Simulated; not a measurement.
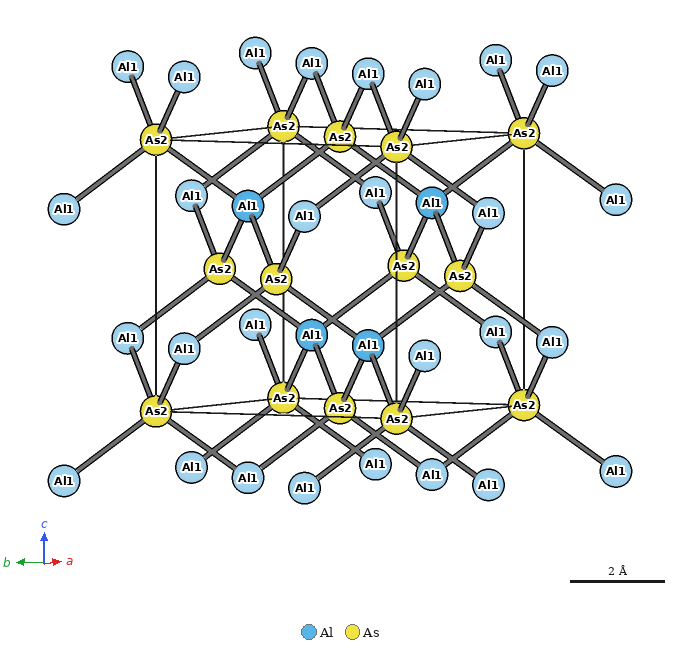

Fig. 1: The input geometry of run 1 (ball-and-stick view of the cell 4 times as large as that of the calculation, set on its symmetry axes, seen at an oblique angle; neighbours outside the cell are drawn fainter; atoms are numbered from 1 in the order of the input).

# AlAs: a changed input and its effect

System: AlAs (F-43m, 2 atoms in the cell).
Method of run 1: DFT, RPBE, plane waves, PAW, spin-polarised.

The structure was made by swapping elements on the sites of another compound; it need not be a known phase. Text and figures count atoms from 1; the logs count them from 0 in places.

**Input file, run 1**
```yaml
crystal:
  lattice:
    - [0.0, 2.9258934335, 2.9258934335]
    - [2.9258934335, 0.0, 2.9258934335]
    - [2.9258934335, 2.9258934335, 0.0]
  atoms:
    - { symbol: Al, position: [0.75, 0.75, 0.75], spin: -4.0 }
    - { symbol: As, position: [0.0, 0.0, 0.0], spin: 0.5 }
basis:
  ecutwfc: 420
kpoints:
  mp_grid: { grid: [8, 8, 8] }
hamiltonian:
  xc: rpbe
scf:
  occupations: { method: gaussian, width: 0.02 }
output:
  forces: true
  eigenvalues: true
  stress: true
relax:
  adjacent_minimum: "off"
  f_tol: 0.01
  max_steps: 60
  cell: { stress_tol: 0.1 }
magnetization:
  spin_polarized: true
```

Launched with:
```bash
dft run input.yaml --threads 1 --pin off --max-ram 2560MiB --backend cpu --events-out ev --progress --plain --runs-dir out
```

Hardware: 1 thread of Intel Xeon (Granite Rapids), 192 GiB of memory available, shared host.

**Output, shortened to warnings, some set-up lines, iterations and results (run 1)**
```
WARN: the starting moments were not kept: the SCF closed with an absolute magnetisation of 4.7e-6 μB, where they sum to 4.5 μB in size (2 sites). That is at most 0.1 of that sum. Measured as dr2_m measures the in/out step, that magnetisation stands 1.8e-12 eV from none, at or under the dr2_threshold of 1.0e-7 eV: it is no larger than a step whose dr2_m would equal this threshold. The system may …
Basis set: ecut = 420 eV, 941 PW (Γ), exchange–correlation on 60×60×60 points (8 copies of the dense FFT grid, shifted against one another)
Symmetry: 24 space group operations
k-points: 29 of 512 (time reversal used)
Initial density: superposition of atomic densities (chi_scale 0.1, normalization cell)
[...]
SCF iter   1: F=—  HF=-5402.343548 eV  |F-HF|=—  |Δ(HF+E_count)|=         —  Δρ=4.49e-2 (↑4.28e-2 ↓4.49e-2)  dr2=1.03e0  dr2_m=7.29e-1  M=0.000 μB ∫|m|=0.612 μB  β_m=0.30  …
SCF iter   2: F=—  HF=-5402.695012 eV  |F-HF|=—  |Δ(HF+E_count)|=   3.51e-1  Δρ=3.10e-2 (↑3.10e-2 ↓3.00e-2)  dr2=2.60e-1  dr2_m=3.69e-1  M=0.000 μB ∫|m|=0.520 μB  β_m=0.30  …
SCF iter   3: F=—  HF=-5402.987026 eV  |F-HF|=—  |Δ(HF+E_count)|=   2.92e-1  Δρ=2.15e-2 (↑2.15e-2 ↓1.97e-2)  dr2=3.92e-2  dr2_m=1.83e-1  M=0.000 μB ∫|m|=0.427 μB  β_m=0.30  …
SCF iter   4: F=—  HF=-5403.172903 eV  |F-HF|=—  |Δ(HF+E_count)|=   1.86e-1  Δρ=1.42e-2 (↑1.42e-2 ↓1.42e-2)  dr2=1.08e-3  dr2_m=9.29e-2  M=0.000 μB ∫|m|=0.343 μB  β_m=0.30  …
SCF iter   5: F=—  HF=-5403.274734 eV  |F-HF|=—  |Δ(HF+E_count)|=   1.02e-1  Δρ=1.04e-2 (↑1.04e-2 ↓1.04e-2)  dr2=3.06e-4  dr2_m=4.97e-2  M=0.000 μB ∫|m|=0.275 μB  β_m=0.30  …
[... 24 lines ...]
SCF iter   3: F=—  HF=-5403.430026 eV  |F-HF|=—  |Δ(HF+E_count)|=   2.30e-7  Δρ=2.50e-6 (↑2.49e-6 ↓2.50e-6)  dr2=2.28e-9  dr2_m=1.98e-12  M=0.000 μB ∫|m|=0.000 μB  β_m=0.53  …
SCF iter   4: F=—  HF=-5403.430026 eV  |F-HF|=—  |Δ(HF+E_count)|=   2.55e-8  Δρ=5.52e-7 (↑5.52e-7 ↓5.50e-7)  dr2=1.29e-10  dr2_m=4.71e-13  M=0.000 μB ∫|m|=0.000 μB  β_m=0.60  …
SCF iter   5: F=-5403.430026 eV  HF=-5403.430026 eV  |F-HF|=1.82e-11  |Δ(HF+E_count)|=   1.30e-9  Δρ=7.03e-8 (↑7.03e-8 ↓6.80e-8)  dr2=3.95e-12  dr2_m=9.61e-14  M=0.000 μB …
SCF 3 converged in 5 iterations: F = -5403.430026 eV  dr2 = 3.95e-12
relax step   3: F+E_penalty+E_count = -5403.43002555 eV  Δ(F+E_penalty+E_count) = +2.703e-4 eV  max|allowed force component| = 3.780e-17 eV/Å  Δτ_max = 0.0000 Å  P = -0.091 …
basis re-selected at this cell: Δ(F+E_penalty+E_count) = +2.703e-4 eV, ΔP = -0.008 GPa vs the last step (what re-selecting the basis moved, of the pressure what is left beyond the Pulay correction that the steps carried, after the strain that the cell walked since its last selection, with what the …
SCF converged after 5 iterations
Magnetization: 0.0000 μB (9.0000 up, 9.0000 down)
Absolute magnetization: 0.0000 μB (∫|ρ↑−ρ↓|, with the PAW one-centre terms)
Spin contamination: 0.0000 ħ² per cell (⟨S²⟩ above its minimum at these occupations)
Per-site moments (μB) at R_I (Å): [(-1.5957958821514408e-7, 1.031426429306018), (1.0130721933082204e-7, 1.031426429306018)]
Free energy (F): -5403.430026 eV
Harris-Foulkes:  -5403.430026 eV  (|F-HF|=1.82e-11)
Internal energy: -5403.430026 eV  (E = F + TS)
E sigma→0 (E₀):  -5403.430026 eV
Fermi energy:    6.637905 eV
--- Per-component energies (eV) ---
  E_band       = -274.459867
  E_kinetic    = 125.023522
  E_local      = -2157.747654  (includes V_loc(G=0)·N_el)
  E_nonlocal   = -661.904971
  E_hartree    = 1148.825105
  E_xc         = -118.530791
  E_vxc        = -107.204051  (∫ρ·V_xc dr)
  E_paw        = -2311.180686  (= ΣΔE_a)
  E_vpaw       = 229.723100  (= ΣTr[D̂ρ^β])
  E_aug_tail   = 0.000008  (compensation charges beyond the density's cutoff)
  E_ewald      = -1427.663141
  E_core_change = -0.251416  (= ΣΔE_core)
  E_smearing   = -0.000000  (= −TS)
  E_closure    = 0.000000  (closes the sum)
  Σ components = -5403.430026   (vs F -5403.430026, Δ=0.00e0)
--- Forces (eV/Å), atoms counted from 1 ---
  atom   1  Al     0.00000000    -0.00000000    -0.00000000
  atom   2  As    -0.00000000     0.00000000     0.00000000
  max |Σ_I F_I| component: 6.32e-17 eV/Å
--- Stress (GPa, compression-positive) ---
       -0.090514      -0.000000       0.000000
       -0.000000      -0.090514       0.000000
       -0.000000       0.000000      -0.090514
  P = ⅓ Tr σ = -0.0905 GPa (-0.905 kbar)
--- Relaxed structure (2 steps of the walk, 2 accepted, 1 SCFs on fresh bases) ---
  F+E_penalty+E_count = -5403.43002555 eV   max|allowed force component| = 3.780e-17 eV/Å   (the final SCF, on the basis selected at the relaxed cell)
  cell:  # Å, volume = 48.1372 Å³
    - [1.12098184723703e-33, 2.887245219923026, 2.887245219923026]
[...]
```

The input of run 2 differs as follows (lines with − go, lines with + come):
```diff
-    - { symbol: Al, position: [0.75, 0.75, 0.75], spin: -4.0 }
-    - { symbol: As, position: [0.0, 0.0, 0.0], spin: 0.5 }
+    - { symbol: Al, position: [0.75, 0.75, 0.75] }
+    - { symbol: As, position: [0.0, 0.0, 0.0] }
-  xc: rpbe
+  xc: pbe
-magnetization:
-  spin_polarized: true
```

Predict how the results change.

The total energies belong to different methods, so their difference says nothing on which is more stable or more accurate. The gap on the mesh goes from 1.63 to 1.51 eV. The volume per atom goes from 24.07 to 23.53 Å³. The functional changes from RPBE to PBE. The SCF takes 16 iterations over all geometry steps against 28. On the same kind of shared host run 2 took about 0.37 times as long. The two runs start from different initial densities, which also moves the count.

**Output, shortened to warnings, some set-up lines, iterations and results (run 2)**
```
Basis set: ecut = 420 eV, 941 PW (Γ), exchange–correlation on 60×60×60 points (8 copies of the dense FFT grid, shifted against one another)
Symmetry: 24 space group operations
k-points: 29 of 512 (time reversal used)
Initial density: superposition of atomic densities (neutral atoms: chi_scale 0, normalization atom), corrected by the library's trained network
[...]
SCF iter   1: F=—  HF=-5394.577516 eV  |F-HF|=—  |Δ(HF+E_count)|=         —  Δρ=2.08e-3  dr2=4.21e-3  ethr=1.77e-3  ⟨swp⟩=6.0  Hψ=2362  notcnv=0
SCF iter   2: F=—  HF=-5394.576078 eV  |F-HF|=—  |Δ(HF+E_count)|=   1.44e-3  Δρ=6.22e-4  dr2=2.09e-4  ethr=2.34e-5  ⟨swp⟩=2.0  Hψ=813  notcnv=0
SCF iter   3: F=—  HF=-5394.576118 eV  |F-HF|=—  |Δ(HF+E_count)|=   4.05e-5  Δρ=2.48e-4  dr2=2.97e-5  ethr=1.16e-6  ⟨swp⟩=1.7  Hψ=434  notcnv=0
SCF iter   4: F=—  HF=-5394.576118 eV  |F-HF|=—  |Δ(HF+E_count)|=   8.78e-7  Δρ=4.30e-5  dr2=5.76e-7  ethr=1.65e-7  ⟨swp⟩=2.0  Hψ=493  notcnv=0
SCF iter   5: F=-5394.576118 eV  HF=-5394.576118 eV  |F-HF|=2.72e-8  |Δ(HF+E_count)|=   4.73e-7  Δρ=9.87e-6  dr2=3.69e-8  ethr=3.20e-9  ⟨swp⟩=2.0  Hψ=638  notcnv=0
[... 12 lines ...]
SCF iter   3: F=—  HF=-5394.614432 eV  |F-HF|=—  |Δ(HF+E_count)|=   1.66e-7  Δρ=5.80e-6  dr2=5.71e-9  ethr=2.53e-10  ⟨swp⟩=2.0  Hψ=493  notcnv=0
SCF iter   4: F=—  HF=-5394.614432 eV  |F-HF|=—  |Δ(HF+E_count)|=   2.24e-8  Δρ=1.28e-6  dr2=3.71e-10  ethr=3.17e-11  ⟨swp⟩=2.0  Hψ=638  notcnv=0
SCF iter   5: F=-5394.614432 eV  HF=-5394.614432 eV  |F-HF|=2.18e-11  |Δ(HF+E_count)|=   1.27e-9  Δρ=1.64e-7  dr2=1.16e-11  ethr=1.00e-12  ⟨swp⟩=4.1  Hψ=1140  notcnv=0
SCF 3 converged in 5 iterations: F = -5394.614432 eV  dr2 = 1.16e-11
relax step   3: F+E_penalty+E_count = -5394.61443202 eV  Δ(F+E_penalty+E_count) = +3.774e-4 eV  max|allowed force component| = 2.667e-17 eV/Å  Δτ_max = 0.0000 Å  P = -0.098 …
basis re-selected at this cell: Δ(F+E_penalty+E_count) = +3.774e-4 eV, ΔP = -0.012 GPa vs the last step (what re-selecting the basis moved, of the pressure what is left beyond the Pulay correction that the steps carried, after the strain that the cell walked since its last selection, with what the …
SCF converged after 5 iterations
Free energy (F): -5394.614432 eV
Harris-Foulkes:  -5394.614432 eV  (|F-HF|=2.18e-11)
Internal energy: -5394.614432 eV  (E = F + TS)
E sigma→0 (E₀):  -5394.614432 eV
Fermi energy:    6.721265 eV
--- Per-component energies (eV) ---
  E_band       = -272.817773
  E_kinetic    = 125.742293
  E_local      = -2142.151039  (includes V_loc(G=0)·N_el)
  E_nonlocal   = -660.047598
  E_hartree    = 1141.950720
  E_xc         = -118.620332
  E_vxc        = -107.810712  (∫ρ·V_xc dr)
  E_paw        = -2303.043278  (= ΣΔE_a)
  E_vpaw       = 227.547931  (= ΣTr[D̂ρ^β])
  E_aug_tail   = 0.000007  (compensation charges beyond the density's cutoff)
  E_ewald      = -1438.445204
  E_smearing   = -0.000000  (= −TS)
  E_closure    = 0.000000  (closes the sum)
  Σ components = -5394.614432   (vs F -5394.614432, Δ=0.00e0)
--- Forces (eV/Å), atoms counted from 1 ---
  atom   1  Al     0.00000000    -0.00000000    -0.00000000
  atom   2  As    -0.00000000    -0.00000000     0.00000000
  max |Σ_I F_I| component: 4.84e-17 eV/Å
--- Stress (GPa, compression-positive) ---
       -0.097595      -0.000000       0.000000
       -0.000000      -0.097595       0.000000
        0.000000       0.000000      -0.097595
  P = ⅓ Tr σ = -0.0976 GPa (-0.976 kbar)
--- Relaxed structure (2 steps of the walk, 2 accepted, 1 SCFs on fresh bases) ---
  F+E_penalty+E_count = -5394.61443202 eV   max|allowed force component| = 2.667e-17 eV/Å   (the final SCF, on the basis selected at the relaxed cell)
  cell:  # Å, volume = 47.0629 Å³
    - [3.261038101053178e-33, 2.86560347800667, 2.86560347800667]
    - [2.86560347800667, 3.5667604230269135e-33, 2.86560347800667]
    - [2.86560347800667, 2.86560347800667, 1.5286116098686771e-33]
  atoms:
    - { symbol: Al, position: [0.75, 0.75, 0.75] }
    - { symbol: As, position: [8.296522945588948e-34, -7.967404679978809e-34, -7.830272069307917e-34] }
```

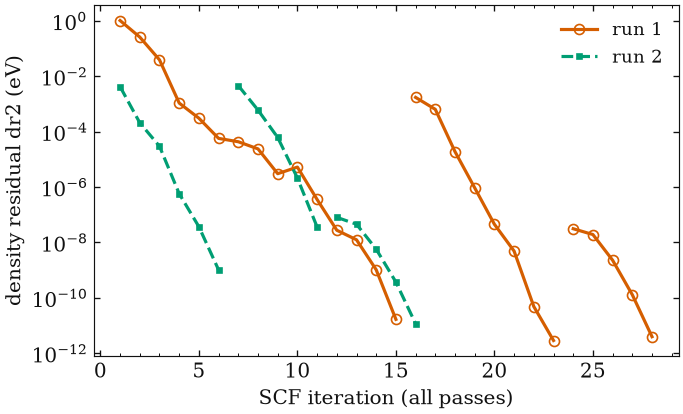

Fig. 2: Convergence of the two runs: density residual dr2 against the SCF iteration. A break in a curve parts two SCF passes. Run 1 takes 28 iterations in all, and run 2 takes 16.

**The two runs side by side**

```tsv
quantity	run 1	run 2
outcome	converged	converged
free energy per atom (eV)	−2701.7150	−2697.3072
gap on the mesh (eV)	1.63	1.51
net moment of the cell (μB)	0.00	–
absolute moment of the cell (μB)	0.00	–
pressure (GPa)	−0.09	−0.10
volume per atom (Å³)	24.07	23.53
largest force (eV/Å)	0.000	0.000
SCF iterations	28	16
irreducible k-points	29	29
wall time (shared host)	12 s	4.4 s
```

For run 1: Warnings: starting moments were lost or changed.
